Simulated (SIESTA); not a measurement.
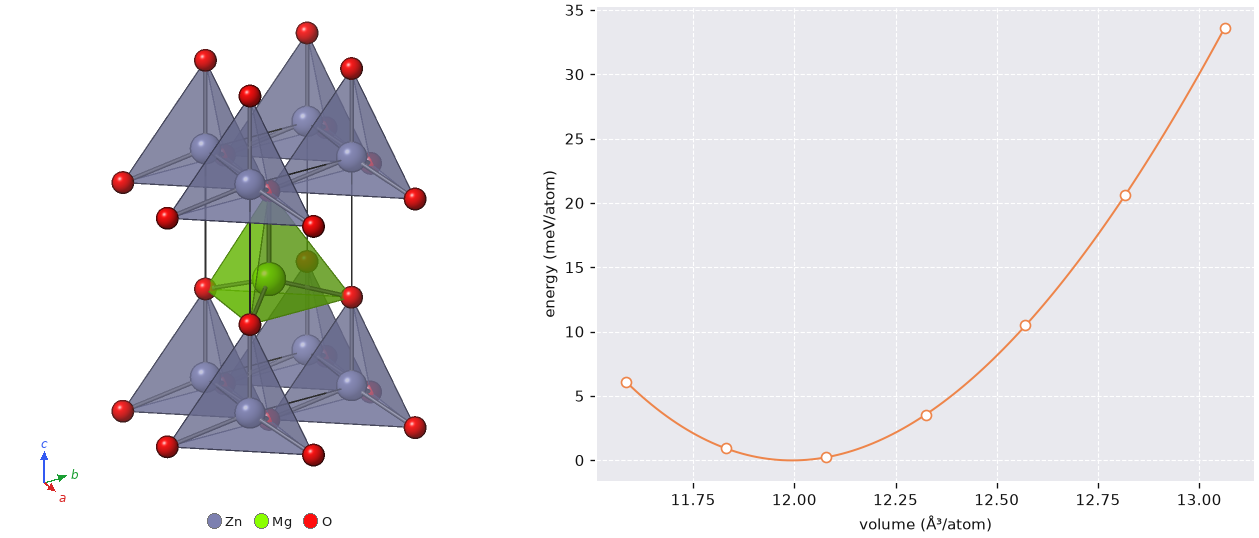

The figure shows the energy against volume for MgZnO₂, space group P3m1 (No. 156). The conventional cell is drawn beside the plot.

Structure:
```xyz
4
Lattice="3.3057 0.0000 0.0000 -1.6529 2.8628 0.0000 0.0000 0.0000 5.2091" Properties=species:S:1:pos:R:3 pbc="T T T"
Zn    1.6529    0.9543    0.0166
Mg    0.0000    1.9085    2.5876
O     1.6529    0.9543    2.0281
O     0.0000    1.9085    4.5982
```

Calculation (SIESTA 5.4.2): DFT in numerical atomic orbitals with pseudopotentials, no spin polarisation; energies at scaled volumes of the given cell, shape and fractions fixed, counted from the fit's minimum, third-order Birch-Murnaghan fit. Level: PBEsol.

- k mesh: 9×9×5
- occupations: Fermi–Dirac
- smearing width: 0.05 eV
- potentials: PseudoDojo 0.4 standard, converted to PSML, two zetas on semicore shells
- program settings: basis DZP, mesh cutoff 800 Ry

From this curve and the settings, what does the calculation give for the pressure at the same points?

The pressure falls from 5.07 GPa at volume 11.58 Å³/atom to −9.40 GPa at 13.06 Å³/atom, and changes sign near 12.00 Å³/atom.

```
volume (Å³/atom)  pressure (GPa)
           11.58            5.07
           11.83            1.87
           12.08           -0.87
           12.32           -3.37
           12.57           -5.62
           12.82           -7.51
           13.06           -9.40
```

Limits of the calculation: mulliken charges of long orbitals; short basis over semicore shells; valence orbitals made in semicore potential; the atomic fractions, and in a volume scan the shape, are frozen while scaling, which makes layered, chain and framework solids too stiff.

Cost: the PBEsol equation of state behind this (4 atoms in its input) needed 5 min on one thread of Arm Neoverse V1. The host was shared with other jobs.
